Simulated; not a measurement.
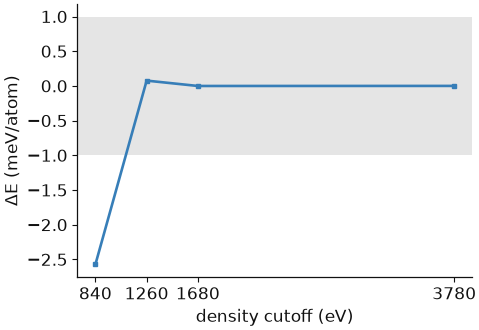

One cell, run at 4 values of the density cutoff.
The run: TiO (P-62m, 6 atoms in the cell), by DFT PBEsol, scalar-relativistic, plane waves, PAW; cutoff 420 eV, 12×12×12 k-mesh, Gaussian smearing of 0.1 eV.
ΔE is the free energy less its value at the largest setting, 3780 eV.
Dashed lines or grey bands mark the tolerance: 1 meV/atom.

> From which setting is the free energy converged to 1 meV/atom?

The free energy is within 1 meV/atom of the largest setting's value from 1260 eV on. It is off by −2.6 meV/atom at 840 eV.

Cost: 4 timed runs behind this (PBEsol single point) took 32 to 45 s of wall time each, on one thread of Arm Neoverse V2 or Intel Xeon at 2.5 GHz (Skylake/Cascade Lake). Shared hosts; development build.
